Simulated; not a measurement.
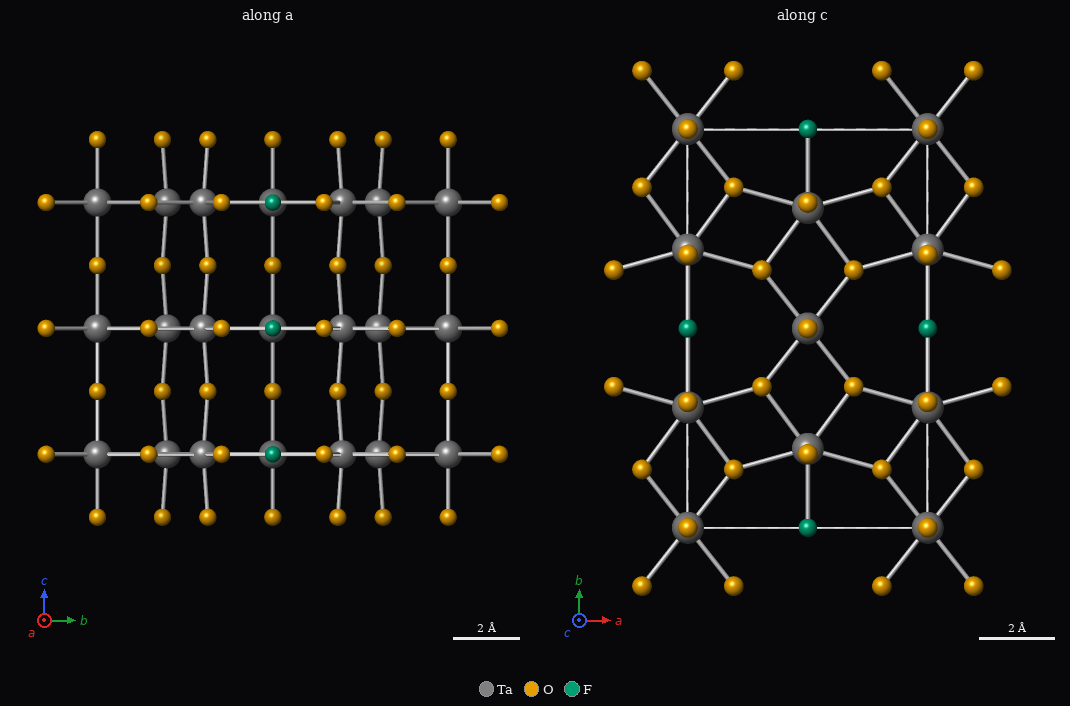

The structure above is drawn in ball-and-stick style and viewed along the a axis and along the c axis. The conventional unit cell (solid box) is repeated to 1×1×2 cells. Some neighbours outside the box are added.

Ta$_{3}$O$_{7}$F, space group Cmmm (No. 65), a = 6.44 Å, b = 10.71 Å, c = 3.84 Å, α = 90.00°, β = 90.00°, γ = 90.00°.

Results below were computed with DFT, r2SCAN, plane waves, PAW; the settings were plane waves up to 500 eV, k-points about 0.27 Å⁻¹ apart, no spin polarisation.

What is the band gap, if any?

A semiconductor at this level, with a gap of 2.79 eV, indirect; the smallest direct gap is 3.44 eV.

What is the computed pressure?

The computed pressure is 0.0 GPa, close to zero.

It goes back to a structure listed in the Materials Project. Earlier steps of the study may have refined or changed the cell and positions. The program was used for an electronic-structure calculation on it.

Run time: the r2SCAN single point behind this (11 atoms in its input) took 9.5 s of wall time on 4 threads of Intel Xeon Platinum 8488C (Sapphire Rapids), with a peak memory of 0.98 GiB. The host was shared, and the program was a development build.
